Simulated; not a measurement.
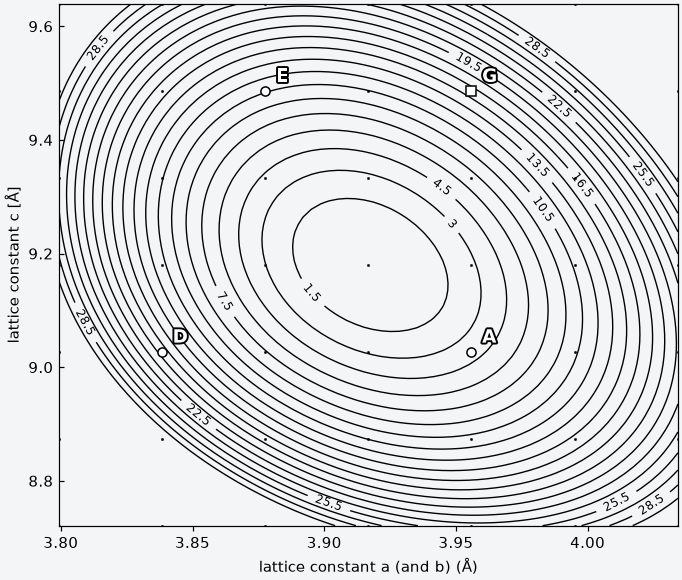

ZrGa₃ (I4/mmm, No. 139; 4 atoms in the cell). The energy is mapped over the lattice constants a and c of the conventional cell. Coordinates scanned: (1) lattice constant a (and b); (2) lattice constant c. Nothing is relaxed (symmetry fixes all fractional coordinates). Grid: 7 × 7 points. Points are written as (first, second). Energies are in meV/atom, from the lowest grid point. Method: DFT PBE, scalar-relativistic, plane waves, PAW. Settings: cutoff 420 eV, k-mesh 14×14×14, gaussian smearing 0.15 eV, no spin polarisation.

In the figure: contour lines labelled in meV/atom (none above 30), dots at the grid points, lettered points. Between grid points the surface is interpolated.

> Is E the lowest point of the computed grid?

No. E lies 10.7 meV/atom above the lowest grid point, which is at (3.917 Å, 9.180 Å).

> What kind of point is each of D, E, G: minimum, saddle, maximum or slope?

D: on a slope; E: on a slope; G: on a slope. (In these two coordinates alone; a stationary point may lie a little off the grid point.)

Run time: the run behind this (4 atoms in its input) took 24 min of wall time on 2 threads of Arm Neoverse N1. Launch command: `dft run input.yaml --threads 2 --pin off --max-ram 4096MiB --backend cpu --events-out ev --progress --plain --runs-dir out`. The host was shared with other jobs. The program was a development build.
